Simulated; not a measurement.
The calculation's input:

```
crystal:
  lattice:
    - [0.0, 2.5575, 2.5575]
    - [2.5575, 0.0, 2.5575]
    - [2.5575, 2.5575, 0.0]
  atoms:
    - { symbol: Hf, position: [0.0, 0.0, 0.0] }
    - { symbol: O, position: [0.75, 0.75, 0.75] }
    - { symbol: O, position: [0.25, 0.25, 0.25] }
hamiltonian:
  xc: b3lyp
  pseudopotentials: { kind: paw }
kpoints:
  mp_grid: { grid: [5, 5, 5] }
scf:
  occupations: { method: fermi_dirac, width: 0.05 }
output:
  forces: true
  stress: true
  write_density: true
  write_potential: true
  elf: true
  volumetric_format: npy
relax:
  f_tol: 0.01
  max_steps: 40
  cell: { stress_tol: 0.05 }
```

Command:

```sh
dft run input.yaml --threads 2 --pin off --max-ram 5632MiB --backend cpu --events-out ev --progress --plain --runs-dir out
```

Below, planes, directions and counts refer to the conventional cell (a = 5.10 Å, b = 5.10 Å, c = 5.10 Å, α = 90.00°, β = 90.00°, γ = 90.00°).

The fields are those of the relaxed geometry.

Space group Fm-3m.

These are results of Kohn-Sham DFT of a periodic cell, B3LYP, built-in PAW, not measurements.

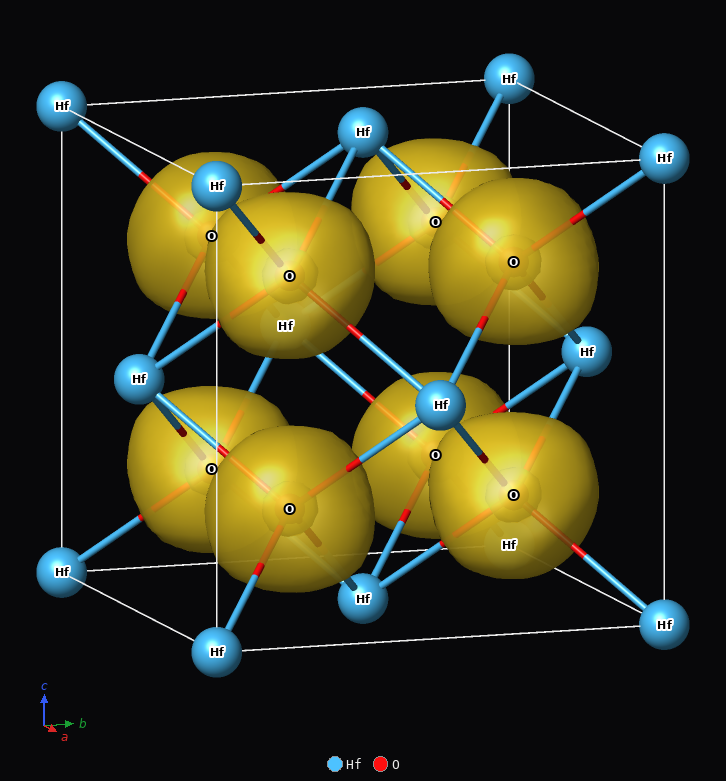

HfO2. Isosurface of the electron localisation function at 0.6 (yellow), seen slightly off an axis. Only the valence region is drawn (cores and ρ < 0.01 e/Å³ removed). Sticks mark near contacts.

Core electrons are frozen (PAW), and the valence fields are smoothed inside the atomic spheres.

Question: Where are the electrons localised?

Answer: At this value the surface marks out eight regions wrapped around O (the valence shell of each), counted in one cell of 12 atoms. Regions shared between cells count once.

Values along some short contacts:
Hf–O (2.21 Å): the ELF peaks at about 0.85 in the valence shell of O, 0.6 Å from its nucleus, and drops to about 0.15 between the two atoms; no shared electron pair shows on this line.

The B3LYP cell relaxation behind this (3 atoms in its input) took 70 s (wall time) on 2 threads of AMD EPYC 7B13 (Zen 3), with a peak memory of 0.89 GiB. The host was shared with other jobs. The program was a development build.
